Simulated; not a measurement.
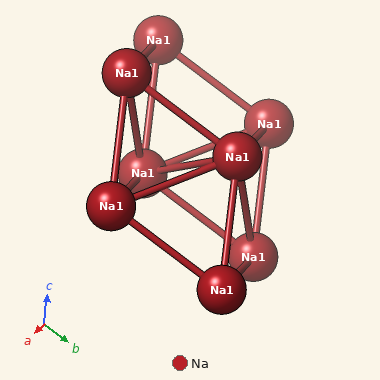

The system is Na (I4/mmm, No. 139; 1 atom in the cell); the picture shows the reference structure. The energy is mapped over two homogeneous strains (x along [1 0 0], y along [0 1 0], z along [0 0 1] of the conventional cell). The first coordinate is: equal engineering shear yz, xz and xy; the second: equal normal strain along x, y and z. Nothing is relaxed (symmetry fixes all fractional coordinates). The grid has 5 × 5 points. Points are written as (first, second). Energies: meV/atom, counted from the lowest grid point. Theory: DFT LDA, scalar-relativistic, plane waves, PAW. Settings: cutoff 520 eV, k-mesh 18×18×18, gaussian smearing 0.15 eV, no spin polarisation.

Its coordinates:

```xyz
1
Lattice="-1.8103 1.8103 2.5421 1.8103 -1.8103 2.5421 1.8103 1.8103 -2.5421" Properties=species:S:1:pos:R:3 pbc="T T T"
Na    0.0000    0.0000    0.0000
```

Range: equal engineering shear yz, xz and xy from −11.0 to 11.0 %; equal normal strain along x, y and z from −5.0 to 5.0 %.

### Predict the map.

The lowest grid point is at (0.0 %, 0.0 %). No other kind of well shows on this grid. The highest grid point, (−11.0 %, −5.0 %), lies 60.1 meV/atom above the lowest. Round the minimum the two coordinates are nearly uncoupled.

```csv
"second ↓, first →",−11.0,−5.5,0.0,5.5,11.0
5.0,35.3,22.1,18.3,20.7,27.4
2.5,25.5,9.4,4.8,7.8,16.3
0.0,24.8,5.5,0.0,3.7,14.3
−2.5,35.6,12.6,5.9,10.5,23.4
−5.0,60.1,32.9,25.0,30.5,46.3
```

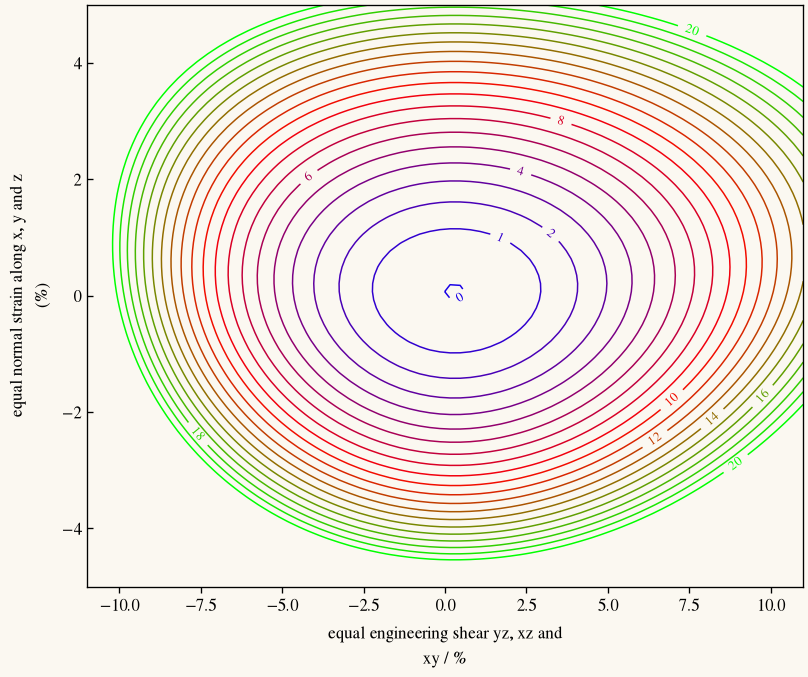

In the figure: contour lines labelled in meV/atom (none above 20). Between grid points the surface is interpolated.

The whole map (25 points run) took 18 min on 1 thread of Arm Neoverse N1 (shared host).
